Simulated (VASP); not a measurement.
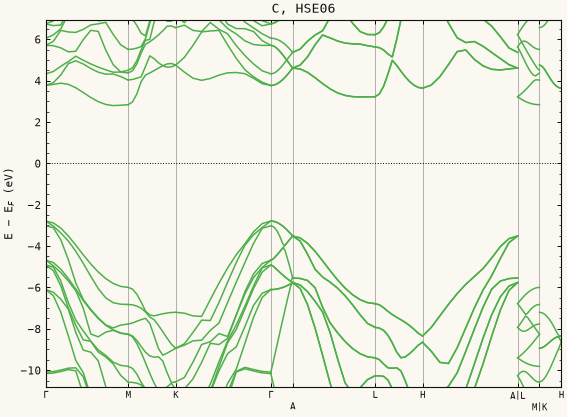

Describe the figure.

Band structure of C, space group P6_3/mmc (No. 194), 8 atoms in the cell (a = 2.522 Å, c = 8.237 Å (hexagonal axes)). Method: HSE06, VASP PAW PBE potentials, release 64 (C), no spin polarisation, no spin-orbit coupling, 8×8×2 k mesh, 520 eV cutoff (VASP). Energies are counted from the Fermi level, put mid-gap where there is a gap.

The bands leave a gap. The gap along this path is 5.58 eV and indirect, from the valence-band top at Γ to the conduction-band bottom between Γ and M; the smallest direct gap is 6.56 eV, at Γ. At M the lowest conduction band lies only 0.04 eV higher. Two bands meet at the valence-band top at Γ: it is doubly degenerate (spin aside). The top valence band spans 5.6 eV and the lowest conduction band 2.7 eV. The direct gaps are 11.95 eV at K, 8.12 eV at A and 8.83 eV at M.

The PAW data sets were made with another functional. The cell is at −7 GPa in this functional. This is a hexagonal form of diamond, not graphite.

Time and hardware: the HSE06 band structure behind this (8 atoms in its input) took 24 min on 4 MPI ranks of Intel Xeon 6975P-C (Granite Rapids). The command was `mpirun -np 4 vasp_std > vasp.out`. The host was shared, so the time is rough.
